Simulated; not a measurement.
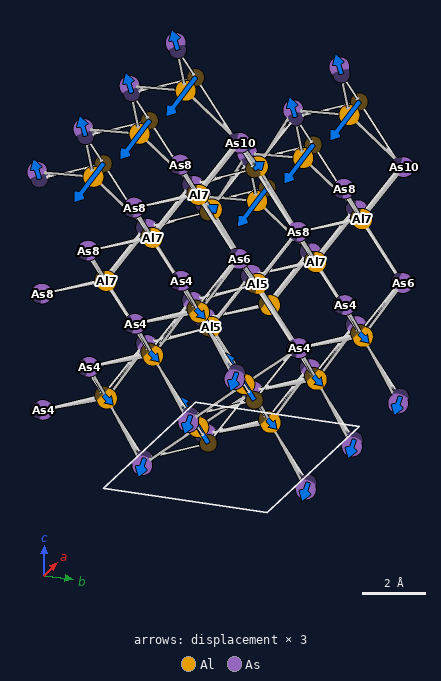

A relaxation of a slab of composition AlAs (cut from the F-43m phase). The starting structure is drawn faded, the final one solid; blue arrows show the displacements, 3 times their true length.

The picture is a ball-and-stick view of the 2 × 1 repeat of the cell, outlined in the plane, without the vacuum, seen from a free direction.

Case: (1 1 0) slab, atoms relaxed. The slab is the (1 1 0) face of AlAs.

The calculation used DFT PBEsol, scalar-relativistic, plane waves, PAW. (plane-wave cutoff 420 eV; k-point mesh 7 × 5 × 1; occupations gaussian; smearing width 0.05 eV; no spin polarisation; dipole correction; atoms relaxed in a fixed cell; force threshold 0.02 eV/Å; at most 60 steps)

Which element moves most?

Answer. Aluminium: up to 0.62 Å, against 0.25 Å for arsenic.

What happened in the run?

Answer. The largest moves relative to the structure's centre, 0.62 Å, are those of Al atoms. By element the largest moves are Al 0.62 Å, As 0.25 Å. The lattice vectors keep their values. Among the contacts that change: Al–As 2.457 → 2.425 Å, Al–As 2.457 → 2.476 Å, Al–As 2.457 → 2.452 Å. Bond angles that change, for instance: Al–As–Al 109.5° → 88.2°, Al–As–Al 109.5° → 93.6°, As–Al–As 109.5° → 124.0°. The energy falls by 1.438 eV per cell of the calculation in 5 geometry steps. The largest force component goes from 1.4 to 0.0056 eV/Å.

The PBEsol relaxation behind this (12 atoms in its input) needed 4.5 min of wall time on one thread (processor not recorded). The program was a development build.
